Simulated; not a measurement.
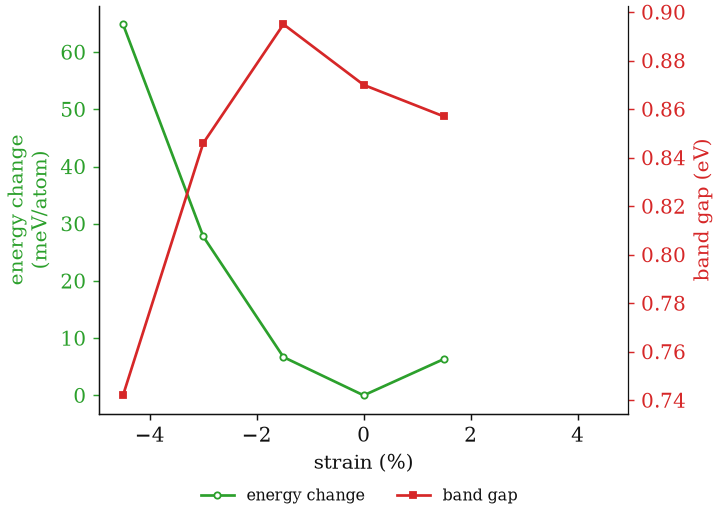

Plotted: energy change and band gap against strain for WSe₂, space group P6_3/mmc (No. 194).

Cell as given: a = 3.279 Å, b = 3.279 Å, c = 12.788 Å, α = 90.00°, β = 90.00°, γ = 120.00°; 6 atoms.

How it was computed, with an electronic-structure code: energy, stress and cell of a relaxed crystal along a series of strains, atoms and what the cell freedom names relaxed within the symmetry; plane waves with PAW datasets, Γ-centred k mesh; energies extrapolated to zero smearing. Level: PBE with D3(BJ), no spin polarisation.

| setting | value |
| --- | --- |
| wave cutoff | 420 eV |
| k mesh | 12×12×2 |
| occupations | Gaussian |
| smearing width | 0.02 eV |
| strain kind | biaxial in the ab plane |
| cell freedom | length and tilt of c free |

The points at strain 3.0 % and 4.5 % are left out of the plot. What values does the calculation give there?

```csv
strain (%),energy change (meV/atom),band gap (eV)
3.0,24.54,0.813
4.5,53.56,0.587
```

Note: a crossing between the sampled k points may be missed; structure snapped to symmetry.

Wall-clock times with 6 atoms in the input: PBE+D3(BJ) single point, 15 s; PBE+D3(BJ) cell relaxation (6 runs), 71 s to 1.9 min each. They ran on one thread of Intel Xeon Platinum 8488C (Sapphire Rapids). Each time covers all that its run computed. The hosts were shared with other jobs. The program was a development build.
